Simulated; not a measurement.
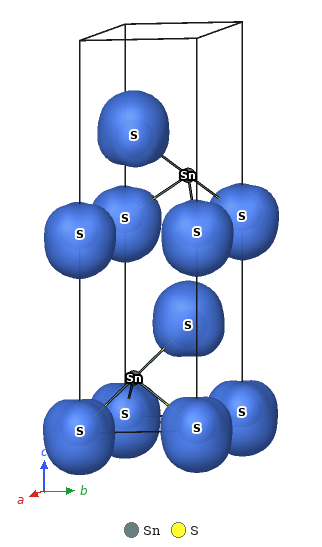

*SnS2. Isosurface of the electron localisation function at 0.75 (blue), seen slightly off an axis. Only the valence region is drawn (cores and ρ < 0.01 e/Å³ removed). Sticks mark near contacts.*

Space group P6₃mc; a cell that goes back to a database of computed crystals (as listed there, or changed since), not necessarily the ambient phase; computed pressure about 2 GPa in this cell.

Computed with DFT PBE, scalar-relativistic, plane waves, PAW.

Identify the bonds, lone pairs and shells in this picture.

The ELF exceeds this value in four regions wrapped around S (the valence shell of each), counted in one cell of 6 atoms. Any copies at cell faces, edges or corners count once.

Values along some short contacts:
Sn–S (2.58 Å): the ELF peaks at about 0.85 in the valence shell of S, 0.8 Å from its nucleus, and is about 0.55 at the midpoint.

Does the calculation give a band gap?

It is gapped, with a Kohn–Sham gap of 1.4 eV at the computed k-points (the band edges may lie off the mesh, which would make the gap smaller).

Time and hardware: the PBE single point behind this (6 atoms in its input) took 19 s on one thread of Intel Xeon 6975P-C (Granite Rapids), with a peak memory of 0.55 GiB. The host was shared with other jobs. The program was a development build.
